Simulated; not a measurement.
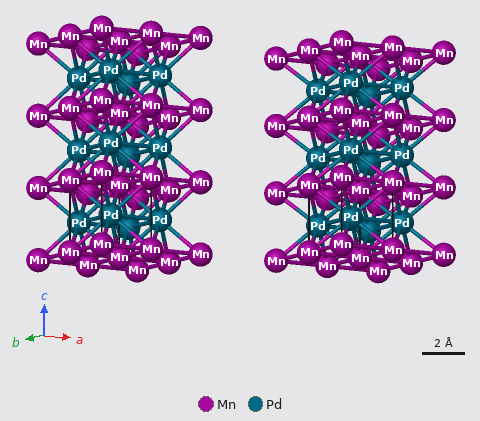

Two geometries of crystalline MnPd (set up in P4/mmm), drawn at one scale. One is the start of a relaxation, the other its converged end. Style: ball-and-stick. Shown: the cell of the calculation, repeated 2 × 2 × 3 with one cell outlined, from a free direction.

These are results of DFT, LDA, PAW with the program's default frozen-core files, scalar-relativistic, not measurements. Settings: plane-wave cutoff 420 eV; k-point mesh 11 × 11 × 9; occupations fermi dirac; smearing width 0.05 eV; collinear spin; cell and atoms relaxed; force threshold 0.005 eV/Å; at most 80 steps.

Which one is relaxed?

Answer. The right one is the relaxed one. Case: cell and atoms relaxed from 0.94 times the given volume. No atom moves by more than 0.005 Å relative to the cell. The volume changes by −0.6 %, with a = b 2.818 → 2.909 Å (+3.2 %), c 3.512 → 3.277 Å (−6.7 %). Some distances before and after: Mn–Mn 2.818 → 2.909 Å, Pd–Pd 2.818 → 2.909 Å, Mn–Pd 2.656 → 2.630 Å. The space group stays P4/mmm (No. 123). After 9 accepted moves (10 points after the start) the energy has fallen by 4.4 meV per atom. All forces vanish by symmetry, so only the cell relaxes. The pressure goes from −2.63 to 0.02 GPa. At 1 point the geometry stayed and the basis and grid were re-selected for the new cell (energy shift of 0.1 meV per atom at most each time). Cost: 2.5 min on 1 thread of Arm Neoverse N1, on a shared host, peak memory 0.44 GiB.
